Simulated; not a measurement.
## Single-point calculation of HF

- system: HF (molecule in a box, 2 atoms in the cell)
- method: DFT PBE+D3(BJ), scalar-relativistic, plane waves, PAW, no spin polarisation

The structure derives from an entry of the Crystallography Open Database. It belongs to a series of runs on one base structure; here: the molecular layer at its places in the relaxed adsorbed structure. Figures and captions count atoms from 1; the log counts them from 0 in places.

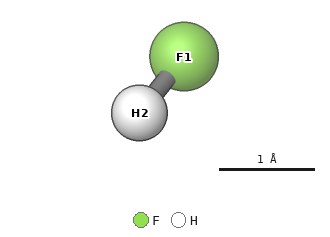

*The structure (ball-and-stick view of the molecule without its box, seen at an oblique angle; atoms are numbered from 1 in the order of the input).*

Bond lengths as drawn: F–H 0.94 Å.

### Input
```yaml
crystal:
  lattice:
    - [8.5462928817, 0.0, 0.0]
    - [-4.2731464408, 7.4013067437, 0.0]
    - [0.0, 0.0, 26.2851854915]
  atoms:
    - { symbol: F, position: [0.8333333333, 0.1666666667, 0.6899084039] }
    - { symbol: H, position: [0.8333333333, 0.1666666667, 0.6542106] }
basis:
  ecutwfc: 420
kpoints:
  mp_grid: { grid: [2, 2, 1] }
hamiltonian:
  xc: pbe
  dispersion: d3bj
scf:
  occupations: { method: gaussian, width: 0.05 }
output:
  forces: true
  eigenvalues: true
  write_density: true
  volumetric_format: npy
efield:
  axis: 3
  dipole_correction: true
  ramp_width: 0.04
```

Machine: 4 threads of Intel Xeon @ 2.50GHz (Skylake/Cascade Lake), 189 GiB of memory available, shared host.

Command:
```bash
dft run input.yaml --threads 4 --pin off --max-ram 10240MiB --backend cpu --events-out ev --progress --plain --runs-dir out
```

### Output
```
Engine: dft, x86_64-unknown-linux-gnu
Pseudopotentials: kind: paw
Pseudopotential: F, paw, valence charge 7, recommended cutoff 420 eV (normal), F.paw
Pseudopotential: H, paw, valence charge 1, recommended cutoff 420 eV (normal), H.paw
Functional definition: PBE
  parameter kappa = 0.804
  parameter beta = 0.06672455060314922
  exchange = pbe_x(kappa = kappa, mu = beta*pi^2/3)
  correlation = pbe_c(beta = beta)
Crystal: 2 atoms, lattice volume = 1662.636 Å³
Basis set: ecut = 420 eV, 32529 PW (Γ), exchange–correlation on 120×120×360 points (8 copies of the dense FFT grid, shifted against one another)
Bands: 8, of which v1, the nominal top of the filled ones, is band 4 counted from 1 (3 counted from 0)
Symmetry: 12 space group operations
Space group: P6mm (ITA 183), of the structure as read, at distance tolerance 1.2e-4 Å
k-points: 2 of 4
Non-local potential: F, projectors of the file, l = 0: 2, l = 1: 2, l = 2: 1
Non-local potential: H, projectors of the file, l = 0: 2, l = 1: 1
PAW form: soft (Blöchl's): semilocal exchange-correlation on the pseudo side does not see the compensation charge
PAW one-centre angular grid: F, 110 points (default); XC on 64 Gauss nodes
PAW one-centre angular grid: H, 110 points (default); XC on 64 Gauss nodes
Initial density: superposition of atomic densities (neutral atoms: chi_scale 0, normalization atom), corrected by the library's trained network
Initial wavefunctions: pseudopotential atomic-orbital guess
Functional: x = pbe(κ = 0.804, μ = 0.2195149727645171), c = pbe(β = 0.06672455060314922)
SCF iter   1: F=—  HF=-824.185342 eV  |F-HF|=—  |Δ(HF+E_count)|=         —  Δρ=4.92e-4  dr2=5.73e-3  ethr=1.77e-3  p=-0.295 e·Å  D=-3.21e-2 V/Å  ΔV_dip=0.84 eV  dr2_dipole=2.74e-4  V_vac-E_F(+/−)=5.82/4.97 eV  ⟨swp⟩=8.5  Hψ=184  notcnv=0
efield: sawtooth ramp at fractional position 0.1521 (placed from the atoms, in the widest stretch of the axis that holds none; the zero of the levels goes with the place), width 0.0400; the density the first Hamiltonian is built on has a dipole p = -0.295 e·Å; the dipole correction subtracts the counter field D = -3.21e-2 V/Å, which shifts the + side's vacuum level by +0.84 eV against the − side's; the planar-averaged density in the ramp window peaks in size at 7.9e-7 e/Å³
preconditioner: auto → Resta (q_TF=auto, 1.121 Å⁻¹)  ε∞=1.0  [insulator: Δε(μ)=8.364 eV  Ē_g=10.705 eV  σ=0.050 eV  W_gap=1.00  n_scr=50 (ndim 8)  ℏωp=2.2 eV  f_vac=0.959  D(μ)=0.00/eV (n_scr^D=0)  ε∞_Penn≈1.0  vacuum switching on, ρ_ref=8.3e-3 e/Å³]
SCF iter   2: F=—  HF=-824.185346 eV  |F-HF|=—  |Δ(HF+E_count)|=   3.42e-6  Δρ=2.01e-4  dr2=9.57e-4  ethr=7.16e-5  p=-0.330 e·Å  D=-3.59e-2 V/Å  ΔV_dip=0.94 eV  dr2_dipole=6.64e-5  V_vac-E_F(+/−)=5.85/4.91 eV  ⟨swp⟩=2.0  Hψ=46  notcnv=0
SCF iter   3: F=—  HF=-824.185863 eV  |F-HF|=—  |Δ(HF+E_count)|=   5.17e-4  Δρ=1.31e-4  dr2=1.92e-4  ethr=1.20e-5  p=-0.355 e·Å  D=-3.86e-2 V/Å  ΔV_dip=1.02 eV  dr2_dipole=4.50e-6  V_vac-E_F(+/−)=5.91/4.90 eV  ⟨swp⟩=2.0  Hψ=30  notcnv=0
SCF iter   4: F=—  HF=-824.185970 eV  |F-HF|=—  |Δ(HF+E_count)|=   1.07e-4  Δρ=4.53e-5  dr2=2.30e-5  ethr=2.40e-6  p=-0.362 e·Å  D=-3.94e-2 V/Å  ΔV_dip=1.04 eV  dr2_dipole=1.71e-9  V_vac-E_F(+/−)=5.91/4.88 eV  ⟨swp⟩=2.5  Hψ=33  notcnv=0
SCF iter   5: F=—  HF=-824.185938 eV  |F-HF|=—  |Δ(HF+E_count)|=   3.22e-5  Δρ=5.65e-6  dr2=5.78e-7  ethr=2.87e-7  p=-0.362 e·Å  D=-3.94e-2 V/Å  ΔV_dip=1.04 eV  dr2_dipole=4.53e-8  V_vac-E_F(+/−)=5.92/4.88 eV  ⟨swp⟩=2.0  Hψ=22  notcnv=0
iter 6 met the thresholds in force, and the SCF goes on: an eigenvalue changes by 12.31 meV, over its tolerance of 10.00 meV (output.eigenvalues, Limitations)
SCF iter   6: F=-824.185950 eV  HF=-824.185949 eV  |F-HF|=7.58e-7  |Δ(HF+E_count)|=   1.07e-5  Δρ=1.53e-6  dr2=3.23e-8  ethr=1.25e-9  p=-0.363 e·Å  D=-3.95e-2 V/Å  ΔV_dip=1.04 eV  dr2_dipole=2.11e-9  V_vac-E_F(+/−)=5.92/4.88 eV  ⟨swp⟩=11.5  Hψ=120  notcnv=0
SCF iter   7: F=-824.185950 eV  HF=-824.185950 eV  |F-HF|=1.16e-8  |Δ(HF+E_count)|=   7.52e-7  Δρ=4.80e-7  dr2=1.77e-9  ethr=4.04e-10  p=-0.363 e·Å  D=-3.95e-2 V/Å  ΔV_dip=1.04 eV  dr2_dipole=2.75e-11  V_vac-E_F(+/−)=5.92/4.88 eV  ⟨swp⟩=6.0  Hψ=102  notcnv=0
SCF 1 converged in 7 iterations: F = -824.185950 eV  dr2 = 1.77e-9
  greatest PAW one-centre occupation: 0.932 electrons in one spin orbital (limit 2), on the F atom at site 0 (counted from 0), in its partial waves of l = 0
SCF converged after 7 iterations
an eigenvalue changed by more than its tolerance at an iteration that met the thresholds in force, so the SCF went on 1 time: the last check found none over its tolerance
Free energy (F): -824.185950 eV
Harris-Foulkes:  -824.185950 eV  (|F-HF|=1.16e-8)
Internal energy: -824.185950 eV  (E = F + TS)
E sigma→0 (E₀):  -824.185950 eV
Fermi energy:    -5.342498 eV
Dipole field:    D = -0.039518 V/Å  (p = -0.363101 e·Å, saw-weighted, corrected)
Work function:   Φ+ = 5.9197 eV   Φ− = 4.8810 eV
Levels:          The Fermi level and band energies are counted from a zero that moves with the ramp; work functions are not
--- Per-component energies (eV) ---
  E_band       = -124.217983
  E_kinetic    = 218.389468
  E_local      = -1579.763608  (includes V_loc(G=0)·N_el)
  E_nonlocal   = 74.920699
  E_hartree    = 670.492797
  E_xc         = -87.516000
  E_vxc        = -112.166465  (∫ρ·V_xc dr)
  E_paw        = -201.037089  (= ΣΔE_a)
  E_vpaw       = -66.709017  (= ΣTr[D̂ρ^β])
  E_aug_tail   = 0.000818  (compensation charges beyond the density's cutoff)
  E_efield     = 0.007174  (sawtooth field / dipole correction)
  E_vefield    = 0.125590  (∫n·V_field dr)
  E_ewald      = 80.322968
  E_disp       = -0.003177  (pairwise vdW)
  E_smearing   = -0.000000  (= −TS)
  E_closure    = -0.000000  (closes the sum)
  Σ components = -824.185950   (vs F -824.185950, Δ=0.00e0)
--- Forces (eV/Å), atoms counted from 1 ---
  atom   1  F     -0.00000000     0.00000000    -0.36969112
  atom   2  H     -0.00000000    -0.00000000     0.36968676
  max |Σ_I F_I| component: 4.36e-6 eV/Å
--- Band table (eV) ---
  k-point 0: bands = ["-29.8693", "-13.2641", "-9.4878", "-9.4878", "-1.1978", "-0.2736", "0.2513", "0.6370"]
  k-point 1: bands = ["-29.8693", "-13.2641", "-9.4879", "-9.4878", "-1.0242", "0.2461", "0.3959", "0.5518"]
```

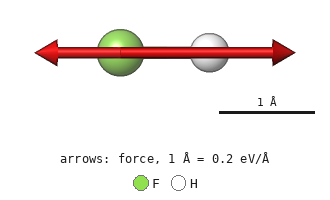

*Forces on the atoms as red arrows (ball-and-stick view of the molecule without its box, seen on its broad side; atoms are numbered from 1 in the order of the input).*

The largest act on F1 (0.37 eV/Å); H2 (0.37 eV/Å). The geometry is not a stationary point of this energy.

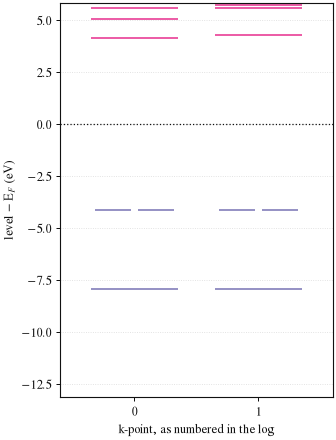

*Kohn–Sham levels near the Fermi level (dotted) at the few k-points that the log prints; levels within 0.02 eV of each other stand side by side.*

Among these points the highest filled and lowest empty levels are 8.29 eV apart, which is the gap on the mesh.

### Results in brief

```csv
quantity,value
outcome,converged
electrons treated,8
free energy,−824.1859 eV
Fermi energy,−5.342 eV
gap on the k-point mesh,8.29 eV
largest force (length of the vector),0.370 eV/Å
wall time,17 s (CPU time 26 s)
peak memory,0.98 GiB
```
